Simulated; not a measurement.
**CaO: density, localisation and related maps**

```xyz
8
Lattice="4.7813 0.0000 0.0000 0.0000 4.7813 0.0000 0.0000 0.0000 4.7813" Properties=species:S:1:pos:R:3 pbc="T T T"
Ca    0.0000    0.0000    0.0000
Ca    2.3907    2.3907    0.0000
Ca    2.3907    0.0000    2.3907
Ca    0.0000    2.3907    2.3907
O     2.3907    0.0000    0.0000
O     0.0000    2.3907    0.0000
O     0.0000    0.0000    2.3907
O     2.3907    2.3907    2.3907
```

Space group Fm-3m; changed on purpose from its base cell (volume × 0.97); computed pressure about 3 GPa in this cell.

All numbers below come from DFT PBE, scalar-relativistic, plane waves, PAW.

The density is the valence pseudo-density of a PAW calculation; it isn't the true density close to the nuclei.

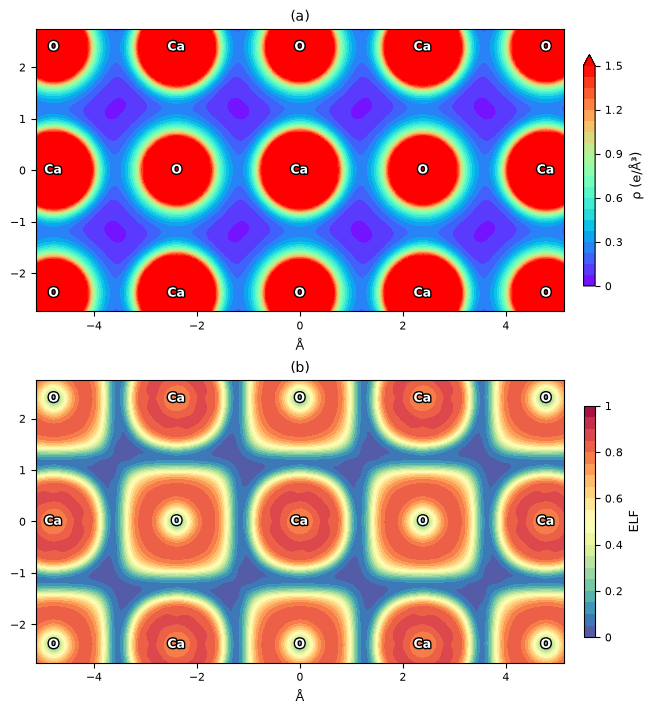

Figure 1. (a) valence electron density; (b) ELF on the (010) plane of the conventional cell.

What do the fields say about this system?

- The plane passes through Ca and O nuclei.
- Ca–O (2.39 Å): the density is about 0.26 e/Å³ at the midpoint; the ELF is about 0.10 at the midpoint: a largely ionic contact.
- Between the atoms the lowest density in this plane is 0.07 e/Å³.
- The features right at Ca lie inside the PAW spheres, where the map follows smoothed inner orbitals and isn't to be read closely.

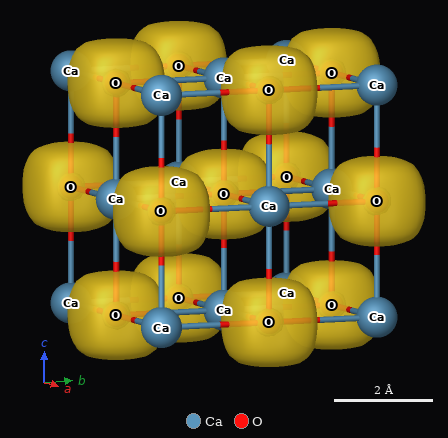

Figure 2. Isosurface of the electron localisation function at 0.6 (yellow), seen slightly off an axis. Core shells and regions of very low density are left out. Sticks mark near contacts.

Identify the bonds, lone pairs and shells in this picture.

The ELF exceeds this value in four regions wrapped around O (the valence shell of each), counted in one cell of 8 atoms. Regions shared between cells count once.

Metal or insulator at this level of theory?

It is gapped, with a Kohn–Sham gap of 3.7 eV on the k-point mesh, an upper bound to the gap of this method.

Run time: a run of the PBE single point behind this (2 atoms in its input) took 1.6 s of wall time on one thread of Arm Neoverse N1. Command: `dft run input.yaml --threads 1 --pin off --max-ram 2560MiB --backend cpu --events-out ev --progress --plain --runs-dir out`. The host was shared, so the time is rough. The program was a development build.
